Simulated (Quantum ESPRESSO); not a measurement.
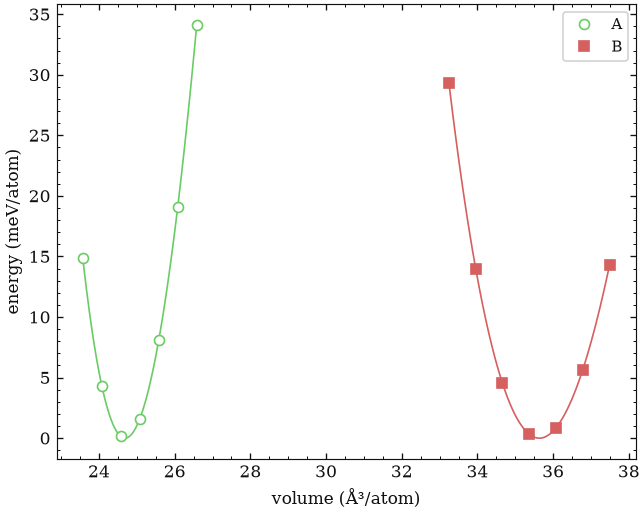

The figure compares two calculations of the energy against volume, each curve from its own zero. The first is for LaBi, space group Fm-3m (No. 225).

The cell holds 2 atoms.

Method: plane-wave DFT, no spin polarisation; energies at scaled volumes of the given cell, shape and fractions fixed, counted from the fit's minimum, third-order Birch-Murnaghan fit (Quantum ESPRESSO 7.5). Level: PBE with D3(BJ).

k mesh 7×7×7; occupations Fermi–Dirac; smearing width 0.05 eV; potentials PseudoDojo 0.4.1 SR PBE standard; wave cutoff 1497 eV; density cutoff 5987 eV.

In the second, Bi is replaced by S on all its sites, which gives LaS in the same structure. The second calculation uses k mesh 8×8×8.

### Which of A and B is the second calculation, and what did the change do?

A. The equilibrium volume falls from 35.63 to 24.69 Å³/atom (−31 %) and the bulk modulus rises from 51.9 to 86.4 GPa (+66 %).

For LaBi, limits of the calculation: spin-orbit coupling left out, heavy elements.

V0 and the bulk modulus come from third-order Birch–Murnaghan fits.

Time and hardware: of two timed runs behind this (PBE+D3(BJ) equation of state; inputs of 2 atoms), the shorter took 9.5 min of wall time and the longer 11 min, on one thread of Arm Neoverse V1 or Intel Xeon Platinum 8259CL (Skylake/Cascade Lake). Launch command: `OMP_NUM_THREADS=1 pw.x -in pw.in > pw.out`. The hosts were shared, so the times are rough.
